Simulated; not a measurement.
# MoP: geometry relaxation (part 1 of 2)

- system: MoP (P-6m2, 2 atoms in the cell)
- method: DFT, LDA, PAW with the program's default frozen-core files, scalar-relativistic, no spin polarisation

The structure derives from a Materials Project entry. Its volume is 0.65 times that of the source entry. It belongs to a series of runs on one base structure; here: shape and atoms relaxed at 0.65 of the volume. Figures and captions count atoms from 1; the log counts them from 0 in places.

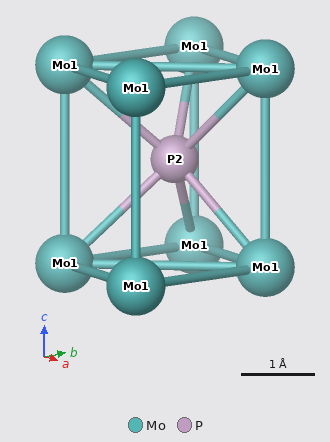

*The structure as given in the input (ball-and-stick view of the cell of the calculation, seen slightly off an axis; atoms are numbered from 1 in the order of the input).*

Near neighbours in the crystal (not all of them lie inside the picture): Mo has 8 Mo at 2.76 to 2.80 Å and 6 P at 2.13 Å; P has 6 Mo at 2.13 Å.

## Results in brief

| quantity | value |
| --- | --- |
| outcome | converged |
| space group (tolerance 0.01 Å) | P-6m2 (187) |
| electrons treated | 19 |
| free energy | −5565.9677 eV |
| Fermi energy | 27.845 eV |
| pressure | 217.73 GPa |
| final volume | 18.74 Å³ |
| largest force (length of the vector) at the end | under 0.001 eV/Å |
| final cell | a = 2.711 Å, b = 2.711 Å, c = 2.946 Å, α = 90.00°, β = 90.00°, γ = 120.00° |
| hardware | 1 thread of Arm Neoverse V1, 24 GiB of memory available, shared host |
| wall time | 16 s |
| peak memory | 0.33 GiB |

## Notes

The cell is under a pressure of 218 GPa at this level, so it is not at its volume of zero pressure.

## Input
```yaml
crystal:
  lattice:
    - [2.8020713411, 0.0, 0.0]
    - [-1.4010356706, 2.4266649646, 0.0]
    - [0.0, 0.0, 2.7566143233]
  atoms:
    - { symbol: Mo, position: [0.0, 0.0, 0.0] }
    - { symbol: P, position: [0.3333333333, 0.6666666667, 0.5] }
kpoints:
  mp_grid: { grid: [13, 13, 11] }
scf:
  occupations: { method: fermi_dirac, width: 0.05 }
hamiltonian:
  xc: lda
  pseudopotentials: { kind: paw }
output:
  forces: true
  stress: true
relax:
  f_tol: 0.01
  max_steps: 30
  cell: { stress_tol: 0.29, fix: [volume] }
```

Launched with:
```bash
dft run input.yaml --threads 1 --pin off --max-ram 2048MiB --backend cpu --events-out ev --progress --plain --runs-dir out
```

## Log
```
Engine: dft, aarch64-unknown-linux-gnu
Pseudopotentials: kind: paw
Pseudopotential: Mo, paw, valence charge 14, recommended cutoff 420 eV (normal), Mo.paw
Pseudopotential: P, paw, valence charge 5, recommended cutoff 420 eV (normal), P.paw
Functional definition: SPW92
  exchange = slater_x
  correlation = pw_c
Crystal: 2 atoms, lattice volume = 18.744 Å³
Basis set: ecut = 420 eV, 393 PW (Γ)
Bands: 14, of which v1, the nominal top of the filled ones, is band 10 counted from 1 (9 counted from 0)
Symmetry: 12 space group operations
Space group: P-6m2 (ITA 187), of the structure as read, at distance tolerance 2.7e-5 Å
k-points: 126 of 1859 (time reversal used)
Non-local potential: Mo, projectors of the file, l = 0: 3, l = 1: 2, l = 2: 2, l = 3: 1
Non-local potential: P, projectors of the file, l = 0: 2, l = 1: 2, l = 2: 2
PAW form: soft (Blöchl's): semilocal exchange-correlation on the pseudo side does not see the compensation charge
PAW frozen core: Mo, regenerated for the run's functional, and the local potential with it (the file was generated under x = pbe(κ = 0.804, μ = 0.2195149727645171), c = pbe(β = 0.06672455060314922))
PAW frozen core: P, regenerated for the run's functional, and the local potential with it (the file was generated under x = pbe(κ = 0.804, μ = 0.2195149727645171), c = pbe(β = 0.06672455060314922))
PAW one-centre angular grid: Mo, 590 points (default); XC on 64 Gauss nodes
PAW one-centre angular grid: P, 110 points (default); XC on 64 Gauss nodes
Initial density: superposition of atomic densities (neutral atoms: chi_scale 0, normalization atom), corrected by the library's trained network
Initial wavefunctions: pseudopotential atomic-orbital guess
Functional: x = slater, c = lda
SCF iter   1: F=—  HF=-5565.764214 eV  |F-HF|=—  |Δ(HF+E_count)|=         —  Δρ=1.71e-2  dr2=3.20e-2  ethr=1.77e-3  ⟨swp⟩=5.9  Hψ=10780  notcnv=0
preconditioner: auto → none  [insulator: Δε(μ)=0.169 eV  Ē_g=12.377 eV  σ=0.050 eV  W_gap=0.62  n_scr=8 (ndim 8)  ℏωp=28.4 eV  f_vac=0.000  D(μ)=0.16/eV (n_scr^D=0)  ε∞_Penn≈6.3]
SCF iter   2: F=—  HF=-5565.758972 eV  |F-HF|=—  |Δ(HF+E_count)|=   5.24e-3  Δρ=7.28e-3  dr2=3.78e-3  ethr=1.68e-4  ⟨swp⟩=2.0  Hψ=3267  notcnv=0  defer=31
SCF iter   3: F=—  HF=-5565.759175 eV  |F-HF|=—  |Δ(HF+E_count)|=   2.03e-4  Δρ=1.19e-3  dr2=8.65e-5  ethr=1.99e-5  ⟨swp⟩=2.0  Hψ=2386  notcnv=0  defer=31
SCF iter   4: F=—  HF=-5565.759210 eV  |F-HF|=—  |Δ(HF+E_count)|=   3.44e-5  Δρ=8.02e-5  dr2=3.15e-7  ethr=4.55e-7  ⟨swp⟩=2.2  Hψ=2929  notcnv=0  defer=31
iter 5 did not close the SCF: its close was put off for the readings that it lacked (scf_convergence_deferred on its scf_iter line)
SCF iter   5: F=-5565.759210 eV  HF=-5565.759210 eV  |F-HF|=5.24e-9  |Δ(HF+E_count)|=   1.85e-7  Δρ=1.25e-5  dr2=1.62e-8  ethr=1.66e-9  ⟨swp⟩=2.0  Hψ=2946  notcnv=0  defer=31
SCF iter   6: F=-5565.759210 eV  HF=-5565.759210 eV  |F-HF|=4.46e-10  |Δ(HF+E_count)|=  1.82e-12  Δρ=1.71e-6  dr2=5.87e-10  ethr=8.54e-11  ⟨swp⟩=2.0  Hψ=6127  notcnv=0
SCF 1 converged in 6 iterations: F = -5565.759210 eV  dr2 = 5.87e-10
  greatest PAW one-centre occupation: 1.000 electrons in one spin orbital (limit 2), on the Mo atom at site 0 (counted from 0), in its partial waves of l = 0
relax step   1: F+E_penalty+E_count = -5565.75920972 eV  Δ(F+E_penalty+E_count) = +0.000e0 eV  max|allowed force component| = 8.327e-17 eV/Å  Δτ_max = 0.0000 Å  P = +228.365 GPa  Ω = 18.744 Å³  fix = [volume]  reactions: volume +228.365 GPa  (6 SCF iters, dr2 threshold 1.00e-7 eV, accepted)
Basis set: ecut = 420 eV, 363 PW (Γ)
Initial density: handed on by an earlier stage of this run
Initial wavefunctions: those handed on with the density
iter 1 solved again at ethr=1.15e-4 eV; its pass at ethr=3.10e-3 eV (dr2=2.18e-2 eV) is discarded
SCF iter   1: F=—  HF=-5565.962475 eV  |F-HF|=—  |Δ(HF+E_count)|=         —  Δρ=1.18e-2  dr2=2.23e-2  ethr=1.15e-4  ⟨swp⟩=1.0  Hψ=12977  notcnv=0
preconditioner: auto → none  [metal: Δε(μ)=0.039 eV  Ē_g=12.288 eV  σ=0.050 eV  W_gap=0.19  n_scr=8 (ndim 8)  ℏωp=28.4 eV  f_vac=0.000  D(μ)=0.47/eV (n_scr^D=0)]
SCF iter   2: F=—  HF=-5565.953934 eV  |F-HF|=—  |Δ(HF+E_count)|=   8.54e-3  Δρ=3.93e-3  dr2=1.40e-3  ethr=1.15e-4  ⟨swp⟩=2.4  Hψ=3101  notcnv=0
SCF iter   3: F=—  HF=-5565.953564 eV  |F-HF|=—  |Δ(HF+E_count)|=   3.70e-4  Δρ=1.01e-3  dr2=6.25e-5  ethr=7.37e-6  ⟨swp⟩=2.5  Hψ=2730  notcnv=0
SCF iter   4: F=—  HF=-5565.953557 eV  |F-HF|=—  |Δ(HF+E_count)|=   6.90e-6  Δρ=5.75e-5  dr2=1.77e-7  ethr=3.29e-7  ⟨swp⟩=1.0  Hψ=1764  notcnv=0
iter 5 did not close the SCF: its close was put off for the readings that it lacked (scf_convergence_deferred on its scf_iter line)
SCF iter   5: F=-5565.953557 eV  HF=-5565.953557 eV  |F-HF|=3.99e-9  |Δ(HF+E_count)|=   3.53e-9  Δρ=1.01e-5  dr2=8.70e-9  ethr=9.30e-10  ⟨swp⟩=2.2  Hψ=2863  notcnv=0
SCF iter   6: F=-5565.953557 eV  HF=-5565.953557 eV  |F-HF|=4.37e-11  |Δ(HF+E_count)|=   1.85e-9  Δρ=2.28e-6  dr2=2.46e-10  ethr=4.58e-11  ⟨swp⟩=1.5  Hψ=5359  notcnv=0
SCF 2 converged in 6 iterations: F = -5565.953557 eV  dr2 = 2.46e-10
  greatest PAW one-centre occupation: 0.999 electrons in one spin orbital (limit 2), on the Mo atom at site 0 (counted from 0), in its partial waves of l = 0
relax step   2: F+E_penalty+E_count = -5565.95355689 eV  Δ(F+E_penalty+E_count) = -1.943e-1 eV  max|allowed force component| = 5.551e-17 eV/Å  Δτ_max = 0.0000 Å  P = +220.305 GPa  Ω = 18.744 Å³  energy of the carried Pulay correction = -1.373e-5 eV  fix = [volume]  reactions: volume +220.305 GPa  (6 SCF iters, dr2 threshold 2.00e-7 eV, accepted)
iter 1 solved again at ethr=6.14e-6 eV; its pass at ethr=3.10e-3 eV (dr2=1.17e-3 eV) is discarded
SCF iter   1: F=—  HF=-5565.966431 eV  |F-HF|=—  |Δ(HF+E_count)|=         —  Δρ=2.95e-3  dr2=1.20e-3  ethr=6.14e-6  ⟨swp⟩=1.4  Hψ=11773  notcnv=0
preconditioner: auto → none  [metal: Δε(μ)=0.065 eV  Ē_g=12.247 eV  σ=0.050 eV  W_gap=0.31  n_scr=8 (ndim 8)  ℏωp=28.4 eV  f_vac=0.000  D(μ)=0.41/eV (n_scr^D=0)]
SCF iter   2: F=—  HF=-5565.966004 eV  |F-HF|=—  |Δ(HF+E_count)|=   4.27e-4  Δρ=1.11e-3  dr2=9.81e-5  ethr=6.14e-6  ⟨swp⟩=2.6  Hψ=2755  notcnv=0
SCF iter   3: F=—  HF=-5565.965981 eV  |F-HF|=—  |Δ(HF+E_count)|=   2.29e-5  Δρ=2.73e-4  dr2=4.34e-6  ethr=5.16e-7  ⟨swp⟩=2.0  Hψ=2438  notcnv=0
iter 4 did not close the SCF: its close was put off for the readings that it lacked (scf_convergence_deferred on its scf_iter line)
SCF iter   4: F=-5565.965981 eV  HF=-5565.965981 eV  |F-HF|=1.13e-9  |Δ(HF+E_count)|=   6.13e-7  Δρ=1.32e-5  dr2=9.30e-9  ethr=2.29e-8  ⟨swp⟩=1.1  Hψ=1788  notcnv=0
iter 5 did not close the SCF: its close was put off for the readings that it lacked (scf_convergence_deferred on its scf_iter line)
SCF iter   5: F=-5565.965981 eV  HF=-5565.965981 eV  |F-HF|=8.19e-11  |Δ(HF+E_count)|=   4.94e-9  Δρ=2.53e-6  dr2=3.58e-10  ethr=4.89e-11  ⟨swp⟩=2.1  Hψ=2925  notcnv=0
SCF iter   6: F=-5565.965981 eV  HF=-5565.965981 eV  |F-HF|=4.73e-11  |Δ(HF+E_count)|=  2.55e-11  Δρ=5.67e-7  dr2=5.65e-11  ethr=1.89e-12  ⟨swp⟩=1.0  Hψ=5080  notcnv=0
SCF 3 converged in 6 iterations: F = -5565.965981 eV  dr2 = 5.65e-11
relax step   3: F+E_penalty+E_count = -5565.96598059 eV  Δ(F+E_penalty+E_count) = -1.242e-2 eV  max|allowed force component| = 7.864e-17 eV/Å  Δτ_max = 0.0000 Å  P = +218.380 GPa  Ω = 18.744 Å³  energy of the carried Pulay correction = -1.768e-5 eV  fix = [volume]  reactions: volume +218.380 GPa  (6 SCF iters, dr2 threshold 2.00e-7 eV, accepted)
iter 1 solved again at ethr=6.50e-7 eV; its pass at ethr=3.10e-3 eV (dr2=1.23e-4 eV) is discarded
SCF iter   1: F=—  HF=-5565.967106 eV  |F-HF|=—  |Δ(HF+E_count)|=         —  Δρ=1.07e-3  dr2=1.63e-4  ethr=6.50e-7  ⟨swp⟩=2.4  Hψ=11643  notcnv=0
preconditioner: auto → none  [insulator: Δε(μ)=0.138 eV  Ē_g=12.231 eV  σ=0.050 eV  W_gap=0.60  n_scr=8 (ndim 8)  ℏωp=28.4 eV  f_vac=0.000  D(μ)=0.35/eV (n_scr^D=0)  ε∞_Penn≈6.4]
SCF iter   2: F=—  HF=-5565.967048 eV  |F-HF|=—  |Δ(HF+E_count)|=   5.82e-5  Δρ=3.93e-4  dr2=1.26e-5  ethr=6.50e-7  ⟨swp⟩=2.2  Hψ=2561  notcnv=0
SCF iter   3: F=—  HF=-5565.967045 eV  |F-HF|=—  |Δ(HF+E_count)|=   3.13e-6  Δρ=9.72e-5  dr2=5.44e-7  ethr=6.63e-8  ⟨swp⟩=2.2  Hψ=2648  notcnv=0
iter 4 did not close the SCF: its close was put off for the readings that it lacked (scf_convergence_deferred on its scf_iter line)
SCF iter   4: F=-5565.967045 eV  HF=-5565.967045 eV  |F-HF|=5.38e-10  |Δ(HF+E_count)|=   7.91e-8  Δρ=5.13e-6  dr2=1.63e-9  ethr=2.86e-9  ⟨swp⟩=1.0  Hψ=1777  notcnv=0
iter 5 did not close the SCF: its close was put off for the readings that it lacked (scf_convergence_deferred on its scf_iter line)
SCF iter   5: F=-5565.967045 eV  HF=-5565.967045 eV  |F-HF|=3.64e-11  |Δ(HF+E_count)|=  6.29e-10  Δρ=9.69e-7  dr2=7.71e-11  ethr=8.56e-12  ⟨swp⟩=2.2  Hψ=2915  notcnv=0
SCF iter   6: F=-5565.967045 eV  HF=-5565.967045 eV  |F-HF|=9.09e-13  |Δ(HF+E_count)|=  1.64e-11  Δρ=2.42e-7  dr2=2.65e-12  ethr=1.00e-12  ⟨swp⟩=1.0  Hψ=4749  notcnv=0
SCF 4 converged in 6 iterations: F = -5565.967045 eV  dr2 = 2.65e-12
relax step   4: F+E_penalty+E_count = -5565.96704457 eV  Δ(F+E_penalty+E_count) = -1.064e-3 eV  max|allowed force component| = 6.939e-17 eV/Å  Δτ_max = 0.0000 Å  P = +217.680 GPa  Ω = 18.744 Å³  energy of the carried Pulay correction = -1.913e-5 eV  fix = [volume]  reactions: volume +217.680 GPa  (6 SCF iters, dr2 threshold 2.00e-7 eV, accepted)
Initial wavefunctions: pseudopotential atomic-orbital guess (no wavefunctions were taken with the density)
iter 1 solved again at ethr=7.26e-8 eV; its pass at ethr=3.10e-3 eV (dr2=1.38e-5 eV) is discarded
```
